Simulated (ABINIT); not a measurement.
# NiSi$_{2}$: single-point calculation

- system: NiSi$_{2}$ (Fm-3m, 3 atoms in the cell)
- method: Kohn-Sham DFT of a periodic cell, LDA, PseudoDojo NC SR LDA v0.4.1 standard, spin-polarised (ABINIT 10.8.3)

The structure derives from an entry of the Crystallography Open Database.

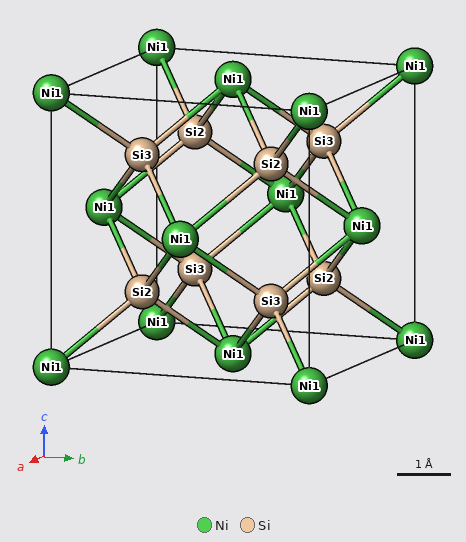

*The structure (ball-and-stick view of the cell 4 times as large as that of the calculation, set on its symmetry axes, seen slightly off an axis; atoms are numbered from 1 in the order of the input).*

Near neighbours in the crystal (not all of them lie inside the picture): Ni has 8 Si at 2.31 Å; Si has 4 Ni at 2.31 Å.

Summary

```csv
quantity,value
outcome,converged
space group (tolerance 0.01 Å),Fm-3m (225)
electrons treated,26
free energy,−4795.8610 eV
Fermi energy,10.214 eV
gap on the k-point mesh,none (metallic)
net moment of the cell,0.00 μB
pressure,−0.01 GPa
largest force (length of the vector),under 0.001 eV/Å
hardware,"4 threads of Arm Neoverse V1, 112 GiB of memory available, shared host"
wall time,46 s (CPU time 3.1 min)
peak memory,0.44 GiB
```

Input
```
# Pseudopotentials
pp_dirpath "./"
pseudos "Ni.upf, Si.upf"

# Structure
acell 3.7796851637 3.7796851637 3.7796851637 Angstrom
rprim
     0.0000000000     0.7071067812     0.7071067812
     0.7071067812     0.0000000000     0.7071067812
     0.7071067812     0.7071067812     0.0000000000
ntypat 2
znucl 28 14
natom 3
typat 1 2 2
xcart
     0.0000000000     0.0000000000     0.0000000000
     4.0089615150     4.0089615150     4.0089615150
     1.3363205050     1.3363205050     1.3363205050 Angstrom
chkprim 0
chksymtnons 0
tolsym 1.0e-6

# Plane-wave basis
ecut 1333.357926 eV

# k points
kptopt 1
ngkpt 7 7 7
nshiftk 1
shiftk 0.0 0.0 0.0

# Exchange and correlation
ixc 7

# Bands and occupations
nband 18
occopt 3
tsmear 0.05 eV

# Spin
nsppol 2
spinat
     0.0000000000     0.0000000000     1.0000000000
     0.0000000000     0.0000000000     0.0000000000
     0.0000000000     0.0000000000     0.0000000000

# SCF cycle
nstep 100
tolvrs 1.0e-10

# Output
iomode 3
prtwf 0
prtden 0
prteig 0
prtebands 0
```

Launched with:
```bash
mpirun --bind-to none -np 4 abinit run.abi > log 2>&1
```

What the program printed
```
.Version 10.8.3 of ABINIT
 Symmetries : space group Fm -3 m (#225); Bravais cF (face-center cubic)
================================================================================
 Values of the parameters that define the memory need of the present run
     intxc =       0    ionmov =       0      iscf =       7    lmnmax =       6
     lnmax =       6     mgfft =      48  mpssoang =       3    mqgrid =    3001
     natom =       3  nloc_mem =       1    nspden =       2   nspinor =       1
    nsppol =       2      nsym =      48    n1xccc =    2501    ntypat =       2
    occopt =       3   xclevel =       1
       mpw =        4236          nfft =      110592          nkpt =          20
================================================================================
================================================================================

--------------------------------------------------------------------------------
------------- Echo of variables that govern the present computation ------------
--------------------------------------------------------------------------------
 -outvars: echo values of preprocessed input variables --------
            acell      7.1425698015E+00  7.1425698015E+00  7.1425698015E+00 Bohr
              amu      5.86900000E+01  2.80855000E+01
          chkprim           0
      chksymtnons           0
             ecut      4.90000000E+01 Hartree
              ixc           7
         kptrlatt        7    0    0      0    7    0      0    0    7
          kptrlen      4.99979886E+01
            natom           3
            nband          18
            ngfft          48      48      48
             nkpt          20
           nspden           2
           nsppol           2
            nstep         100
             nsym          48
           ntypat           2
           occopt           3
           prtden           0
        prtebands           0
           prteig           0
            prtwf           0
            rprim      0.0000000000E+00  7.0710678120E-01  7.0710678120E-01
                       7.0710678120E-01  0.0000000000E+00  7.0710678120E-01
                       7.0710678120E-01  7.0710678120E-01  0.0000000000E+00
          spgroup         225
           spinat      0.0000000000E+00  0.0000000000E+00  1.0000000000E+00
                       0.0000000000E+00  0.0000000000E+00  0.0000000000E+00
                       0.0000000000E+00  0.0000000000E+00  0.0000000000E+00
           tolsym      1.00000000E-06
           tolvrs      1.00000000E-10
           tsmear      1.83746611E-03 Hartree
            typat      1  2  2
           xangst      0.0000000000E+00  0.0000000000E+00  0.0000000000E+00
                       4.0089615151E+00  4.0089615151E+00  4.0089615151E+00
                       1.3363205050E+00  1.3363205050E+00  1.3363205050E+00
            xcart      0.0000000000E+00  0.0000000000E+00  0.0000000000E+00
                       7.5758393128E+00  7.5758393128E+00  7.5758393128E+00
                       2.5252797709E+00  2.5252797709E+00  2.5252797709E+00
             xred      0.0000000000E+00  0.0000000000E+00  0.0000000000E+00
                       7.5000000000E-01  7.5000000000E-01  7.5000000000E-01
                       2.5000000000E-01  2.5000000000E-01  2.5000000000E-01
            znucl       28.00000   14.00000

================================================================================

 chkinp: Checking input parameters for consistency.

================================================================================
== DATASET  1 ==================================================================

--- !DatasetInfo
iteration_state: {dtset: 1, }
dimensions: {natom: 3, nkpt: 20, mband: 18, nsppol: 2, nspinor: 1, nspden: 2, mpw: 4236, }
cutoff_energies: {ecut:  49.0, pawecutdg:  -1.0, }
electrons: {nelect:   2.60000000E+01, charge:   0.00000000E+00, occopt:   3.00000000E+00, tsmear:   1.83746611E-03, }
meta: {optdriver: 0, ionmov: 0, optcell: 0, iscf: 7, paral_kgb: 0, }
...

 Exchange-correlation functional for the present dataset will be:
  LDA: Perdew-Wang 92 LSD fit to Ceperley-Alder data - ixc=7
  J.P.Perdew and Y.Wang, PRB 45, 13244 (1992)

 Real(R)+Recip(G) space primitive vectors, cartesian coordinates (Bohr,Bohr^-1):
 R(1)=  0.0000000  5.0505595  5.0505595  G(1)= -0.0989989  0.0989989  0.0989989
 R(2)=  5.0505595  0.0000000  5.0505595  G(2)=  0.0989989 -0.0989989  0.0989989
 R(3)=  5.0505595  5.0505595  0.0000000  G(3)=  0.0989989  0.0989989 -0.0989989
 Unit cell volume ucvol=  2.5766088E+02 bohr^3
 Angles (23,13,12)=  6.00000000E+01  6.00000000E+01  6.00000000E+01 degrees

 getcut: wavevector=  0.0000  0.0000  0.0000  ngfft=  48  48  48
         ecut(hartree)=     49.000   => boxcut(ratio)=   2.13267

--- Pseudopotential description ------------------------------------------------
- pspini: atom type   1  psp file is ./Ni.upf
12 -1012 2 -1 1340                            pspcod,pspxc,lmax,lloc,mmax
     nproj     2     2     2

- pspini: atom type   2  psp file is ./Si.upf
12 -1012 2 -1 1510                            pspcod,pspxc,lmax,lloc,mmax
     nproj     2     2     2

   8.58439124E+02                                ecore*ucvol(ha*bohr**3)
--------------------------------------------------------------------------------

================================================================================

--- !BeginCycle
iteration_state: {dtset: 1, }
solver: {iscf: 7, nstep: 100, nline: 4, wfoptalg: 0, }
tolerances: {tolvrs: 1.00E-10, }
...

     iter   Etot(hartree)      deltaE(h)  residm     vres2   difmagsph maxmagsph
 ETOT  1  -175.21865542341    -1.752E+02 2.556E-01 2.412E+03 1.603E-01 1.603E-01
 ETOT  2  -174.14521727246     1.073E+00 3.512E-02 3.037E+04 1.480E-01 1.232E-02
 ETOT  3  -175.69751922420    -1.552E+00 2.859E-02 7.842E+03 1.634E-02 2.866E-02
 ETOT  4  -175.53836436095     1.592E-01 5.899E-03 1.053E+04 1.269E-03 2.739E-02
 ETOT  5  -174.36045542431     1.178E+00 3.384E-02 2.601E+04 2.618E-02 1.235E-03
 ETOT  6  -176.13504601626    -1.775E+00 4.309E-03 1.426E+03 2.185E-02 2.306E-02
 ETOT  7  -176.23546107947    -1.004E-01 2.034E-03 1.356E+02 1.584E-02 7.221E-03
 ETOT  8  -176.23828208759    -2.821E-03 9.971E-04 9.342E+01 1.378E-03 5.843E-03
 ETOT  9  -176.24411795277    -5.836E-03 4.011E-04 7.828E+00 3.327E-03 2.516E-03
 ETOT 10  -176.24402310135     9.485E-05 2.956E-04 9.045E+00 1.003E-03 1.513E-03
 ETOT 11  -176.24463167209    -6.086E-04 1.046E-04 1.771E-01 1.301E-03 2.122E-04
 ETOT 12  -176.24464033227    -8.660E-06 6.174E-05 3.460E-02 4.158E-04 2.036E-04
 ETOT 13  -176.24464190583    -1.574E-06 3.796E-05 9.862E-03 1.327E-04 7.088E-05
 ETOT 14  -176.24464248733    -5.815E-07 1.722E-05 5.749E-05 2.320E-05 9.407E-05
 ETOT 15  -176.24464249133    -3.999E-09 1.462E-05 3.186E-07 4.910E-05 4.497E-05
 ETOT 16  -176.24464249142    -8.984E-11 4.694E-06 1.758E-07 4.094E-05 4.032E-06
 ETOT 17  -176.24464249143    -7.617E-12 5.806E-06 6.913E-11 4.332E-06 3.002E-07

 At SCF step   17       vres2   =  6.91E-11 < tolvrs=  1.00E-10 =>converged.

 Cartesian components of stress tensor (hartree/bohr^3)
  sigma(1 1)=  4.61573800E-07  sigma(3 2)=  0.00000000E+00
  sigma(2 2)=  4.61573800E-07  sigma(3 1)=  0.00000000E+00
  sigma(3 3)=  4.61573800E-07  sigma(2 1)=  0.00000000E+00

--- !ResultsGS
iteration_state: {dtset: 1, }
comment   : Summary of ground state results
lattice_vectors:
- [  0.0000000,   5.0505595,   5.0505595, ]
- [  5.0505595,   0.0000000,   5.0505595, ]
- [  5.0505595,   5.0505595,   0.0000000, ]
lattice_lengths: [   7.14257,    7.14257,    7.14257, ]
lattice_angles: [ 60.000,  60.000,  60.000, ] # degrees, (23, 13, 12)
lattice_volume:   2.5766088E+02
convergence: {deltae: -7.617E-12, res2:  6.913E-11, residm:  5.806E-06, diffor: null, }
etotal    :  -1.76244642E+02
entropy   :   0.00000000E+00
fermie    :   3.75341445E-01
cartesian_stress_tensor: # hartree/bohr^3
- [  4.61573800E-07,   0.00000000E+00,   0.00000000E+00, ]
- [  0.00000000E+00,   4.61573800E-07,   0.00000000E+00, ]
- [  0.00000000E+00,   0.00000000E+00,   4.61573800E-07, ]
pressure_GPa:  -1.3580E-02
xred      :
- [  0.0000E+00,   0.0000E+00,   0.0000E+00, Ni]
- [  7.5000E-01,   7.5000E-01,   7.5000E-01, Si]
- [  2.5000E-01,   2.5000E-01,   2.5000E-01, Si]
cartesian_forces: # hartree/bohr
- [ -3.47095053E-32,  -3.47095053E-32,   3.47095053E-32, ]
- [  6.94190107E-32,   6.94190107E-32,  -6.94190107E-32, ]
- [ -3.47095053E-32,  -3.47095053E-32,   3.47095053E-32, ]
force_length_stats: {min:   6.01186268E-32, max:   1.20237254E-31, mean:   8.01581690E-32, }
...

 Integrated electronic and magnetization densities in atomic spheres:
 ------------------------------------------------------------------------------------------------------------
 Radius=ratsph(iatom), smearing ratsm=  0.0000. Diff(up-dn)=approximate z local magnetic moment.
    Atom    Radius    up_density   dn_density  Total(up+dn)  Diff(up-dn)
    1 Ni   2.00000     8.309666     8.309666     16.619332     0.000000
    2 Si   2.00000     0.888569     0.888569      1.777137     0.000000
    3 Si   2.00000     0.888569     0.888569      1.777137     0.000000
 ------------------------------------------------------------------------------------------------------------
  Sum:                10.086803    10.086803     20.173606     0.000000
 Total magnetization (from the atomic spheres):                0.000000
 Total magnetization (exact up - dn):                          0.000000

================================================================================

 ----iterations are completed or convergence reached----

 Mean square residual over all n,k,spin=   22.551E-09; max=  58.063E-07
 reduced coordinates (array xred) for    3 atoms
       0.000000000000      0.000000000000      0.000000000000
       0.750000000000      0.750000000000      0.750000000000
       0.250000000000      0.250000000000      0.250000000000
 rms dE/dt=  3.5060E-31; max dE/dt=  0.0000E+00; dE/dt below (all hartree)
    1       0.000000000000      0.000000000000      0.000000000000
    2       0.000000000000      0.000000000000     -0.000000000000
    3       0.000000000000      0.000000000000      0.000000000000

 cartesian coordinates (angstrom) at end:
    1      0.00000000000000     0.00000000000000     0.00000000000000
    2      4.00896151507995     4.00896151507995     4.00896151507995
    3      1.33632050502665     1.33632050502665     1.33632050502665

 cartesian forces (hartree/bohr) at end:
    1     -0.00000000000000    -0.00000000000000     0.00000000000000
    2      0.00000000000000     0.00000000000000    -0.00000000000000
    3     -0.00000000000000    -0.00000000000000     0.00000000000000
 frms,max,avg= 4.9086653E-32 6.9419011E-32   0.000E+00  0.000E+00  0.000E+00 h/b

 cartesian forces (eV/Angstrom) at end:
    1     -0.00000000000000    -0.00000000000000     0.00000000000000
    2      0.00000000000000     0.00000000000000    -0.00000000000000
    3     -0.00000000000000    -0.00000000000000     0.00000000000000
 frms,max,avg= 2.5241372E-30 3.5696691E-30   0.000E+00  0.000E+00  0.000E+00 e/A
 length scales=  7.142569801550  7.142569801550  7.142569801550 bohr
              =  3.779685163700  3.779685163700  3.779685163700 angstroms
 Fermi (or HOMO) energy (hartree) =   0.37534   Average Vxc (hartree)=  -0.43989
 Magnetization (Bohr magneton)=  2.66505346E-07
 Total spin up =  1.30000001E+01   Total spin down =  1.29999999E+01
 Eigenvalues (hartree) for nkpt=  20  k points, SPIN UP:
 kpt#   1, nband= 18, wtk=  0.00292, kpt=  0.0000  0.0000  0.0000 (reduced coord)
  -3.44539   -2.00588   -2.00588   -2.00588   -0.14354    0.17559    0.17559    0.17559
   0.24018    0.24018    0.37094    0.44140    0.44140    0.44140    0.45793    0.45793
   0.45793    0.55135
      occupation numbers for kpt#   1
   1.00000    1.00000    1.00000    1.00000    1.00000    1.00000    1.00000    1.00000
   1.00000    1.00000    0.91627    0.00000    0.00000    0.00000    0.00000    0.00000
   0.00000    0.00000
 prteigrs : prtvol=0 or 1, do not print more k-points.

 Eigenvalues (hartree) for nkpt=  20  k points, SPIN DOWN:
 kpt#   1, nband= 18, wtk=  0.00292, kpt=  0.0000  0.0000  0.0000 (reduced coord)
  -3.44539   -2.00588   -2.00588   -2.00588   -0.14354    0.17559    0.17559    0.17559
   0.24018    0.24018    0.37094    0.44140    0.44140    0.44140    0.45793    0.45793
   0.45793    0.55135
      occupation numbers for kpt#   1
   1.00000    1.00000    1.00000    1.00000    1.00000    1.00000    1.00000    1.00000
   1.00000    1.00000    0.91627    0.00000    0.00000    0.00000    0.00000    0.00000
   0.00000    0.00000
 prteigrs : prtvol=0 or 1, do not print more k-points.

--- !EnergyTerms
iteration_state     : {dtset: 1, }
comment             : Components of total free energy in Hartree
kinetic             :  8.19415157381118E+01
hartree             :  7.11108902091542E+01
xc                  : -2.44305549030104E+01
Ewald energy        : -9.39519618733586E+01
psp_core            :  3.33166265576809E+00
local_psp           : -1.88908956658521E+02
non_local_psp       : -2.53369838817290E+01
internal            : -1.76244388713585E+02
'-kT*entropy'       : -2.53777843179485E-04
total_energy        : -1.76244642491428E+02
total_energy_eV     : -4.79586104061908E+03
band_energy         : -1.55834601667827E+01
...

 Cartesian components of stress tensor (hartree/bohr^3)
  sigma(1 1)=  4.61573800E-07  sigma(3 2)=  0.00000000E+00
  sigma(2 2)=  4.61573800E-07  sigma(3 1)=  0.00000000E+00
  sigma(3 3)=  4.61573800E-07  sigma(2 1)=  0.00000000E+00

-Cartesian components of stress tensor (GPa)         [Pressure= -1.3580E-02 GPa]
- sigma(1 1)=  1.35799700E-02  sigma(3 2)=  0.00000000E+00
- sigma(2 2)=  1.35799700E-02  sigma(3 1)=  0.00000000E+00
- sigma(3 3)=  1.35799700E-02  sigma(2 1)=  0.00000000E+00

== END DATASET(S) ==============================================================
================================================================================

 -outvars: echo values of variables after computation  --------
            acell      7.1425698015E+00  7.1425698015E+00  7.1425698015E+00 Bohr
           etotal     -1.7624464249E+02
            fcart     -3.4709505339E-32 -3.4709505339E-32  3.4709505339E-32
                       6.9419010678E-32  6.9419010678E-32 -6.9419010678E-32
                      -3.4709505339E-32 -3.4709505339E-32  3.4709505339E-32
            rprim      0.0000000000E+00  7.0710678120E-01  7.0710678120E-01
                       7.0710678120E-01  0.0000000000E+00  7.0710678120E-01
                       7.0710678120E-01  7.0710678120E-01  0.0000000000E+00
           strten      4.6157380011E-07  4.6157380012E-07  4.6157380012E-07
                       0.0000000000E+00  0.0000000000E+00  0.0000000000E+00
           xangst      0.0000000000E+00  0.0000000000E+00  0.0000000000E+00
                       4.0089615151E+00  4.0089615151E+00  4.0089615151E+00
                       1.3363205050E+00  1.3363205050E+00  1.3363205050E+00
             xred      0.0000000000E+00  0.0000000000E+00  0.0000000000E+00
                       7.5000000000E-01  7.5000000000E-01  7.5000000000E-01
                       2.5000000000E-01  2.5000000000E-01  2.5000000000E-01
 Calculation completed.
```
